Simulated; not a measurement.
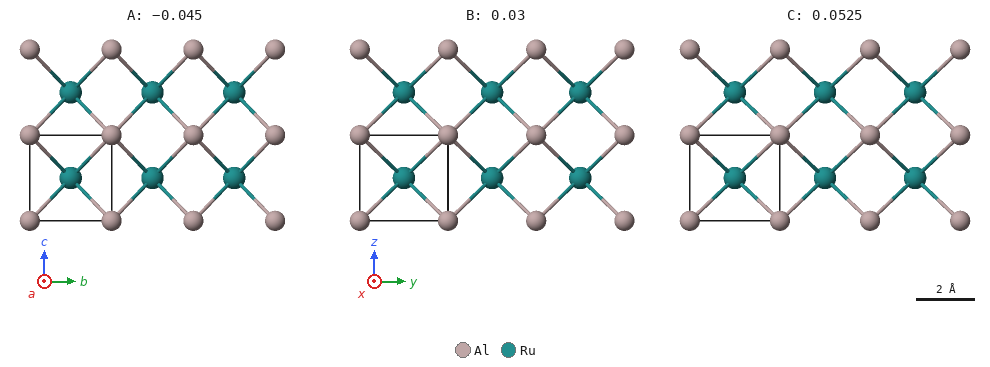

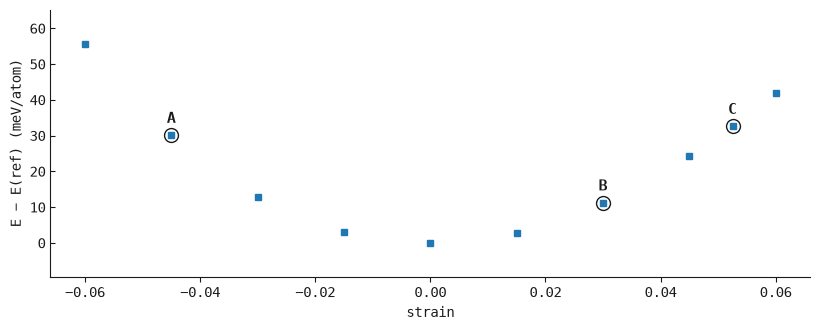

Energy scan for a crystal of AlRu (Pm-3m), in which the cell is strained along y alone, with the atoms kept at their fractional coordinates. x, y and z are the Cartesian axes of the input. The lettered frames are marked on the plot. A ball-and-stick model of the cell of the calculation, repeated 2 × 3 × 2 with one cell outlined, seen along the a axis.

Computed with DFT PBE, scalar-relativistic, plane waves, PAW. (plane-wave cutoff 420 eV; k-point mesh 20 × 20 × 20; occupations gaussian; smearing width 0.15 eV; no spin polarisation). Energies (free energies at the smearing named) are counted from the relaxed crystal.

**Read off the main features of the energy profile.**

The lowest computed point lies at the strain 0.00 (0.0 meV/atom). The curvature at zero strain, (1/V) d²E/dε², is about 320 GPa; it is C₂₂ with clamped ions. The distortion takes the space group from Pm-3m to P4/mmm. At the strain −0.06 the cell of the drawing goes b 3.004 → 2.824 Å.

The computed points:

| strain | E − E(ref) (meV/atom) |
| --- | --- |
| −0.0600 | 55.7 |
| −0.0450 | 30.1 |
| −0.0300 | 12.9 |
| −0.0150 | 3.1 |
| 0.0000 | 0.0 |
| 0.0150 | 2.9 |
| 0.0300 | 11.2 |
| 0.0450 | 24.3 |
| 0.0525 | 32.6 |
| 0.0600 | 41.8 |

Cost: 10 of the runs behind this (PBE single point; inputs of 2 atoms) took 6.6 to 17 s of wall time each (median 12 s), on one thread of Arm Neoverse V2. Launch command: `dft run input.yaml --threads 1 --pin off --max-ram 2560MiB --backend cpu --events-out ev --progress --plain --runs-dir out`. The hosts were shared, so the times are rough. The program was a development build.
